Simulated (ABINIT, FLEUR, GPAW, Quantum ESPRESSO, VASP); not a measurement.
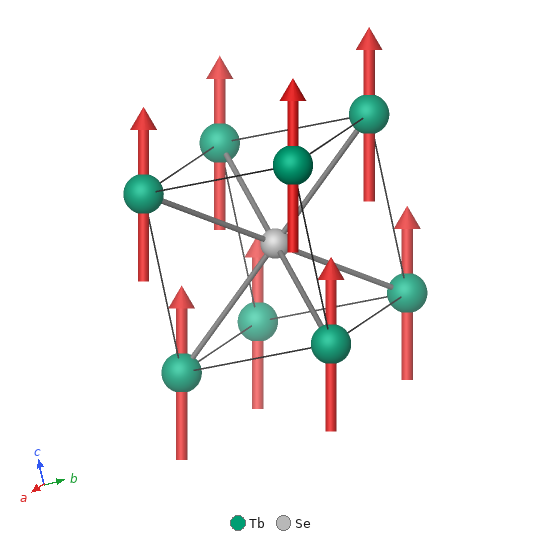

TbSe, rock salt (NaCl type), space group Fm-3m (No. 225), a = 5.741 Å, b = 5.741 Å, c = 5.741 Å, α = 90.00°, β = 90.00°, γ = 90.00°. The run's cell of 2 atoms, with the site moments from Quantum ESPRESSO (SSSP 1.3 efficiency) as arrows (above 0.25 μB; red up, blue down). The cell is a structure as deposited in the Crystallography Open Database.

One fixed geometry in five programs or potential sets. Alike in all runs: functional PBE; k mesh 8 × 8 × 8 on the run's cell of 2 atoms; occupations fermi-dirac, width 0.05 eV; collinear spin, ferromagnetic start; no spin-orbit coupling. All runs are metallic. A dash marks a pressure that wasn't computed or isn't reliable.

```tsv
program	pressure (GPa)	net moment (μB per cell of 2)
Quantum ESPRESSO (SSSP 1.3 efficiency)	4.0	5.63
FLEUR (all-electron)	-	5.56
GPAW (PAW data 1.2.1)	?	?
VASP (PBE potentials, release 64 Tb, Se)	4.5	5.60
ABINIT (JTH PAW PBE v2.0)	4.8	0.22
```

**What does GPAW (PAW data 1.2.1) give?**

A pressure of 3.8 GPa and a moment of 5.53 μB. The other rows span 4.0 to 4.8 GPa and 0.22 to 5.63 μB.

**Is this cell larger or smaller than the equilibrium cell of this functional?**

Smaller: all pressures given are positive (3.8 to 4.8 GPa), so its volume would grow.

Plane-wave pressures hold the error of each finite cutoff. Each run keeps the magnetic state that it reached from a ferromagnetic start.

Notes on single rows: GPAW (PAW data 1.2.1): one-centre terms of the f shell are cut off.

Caveat: semilocal functionals without U treat localised f shells poorly, and where the shell is open runs can settle in different occupations.

Wall-clock times with 2 atoms in the input: PBE single point in Quantum ESPRESSO, 3.7 min on one thread. The hosts were shared with other jobs, which can slow a run. The version of Quantum ESPRESSO was 7.5.
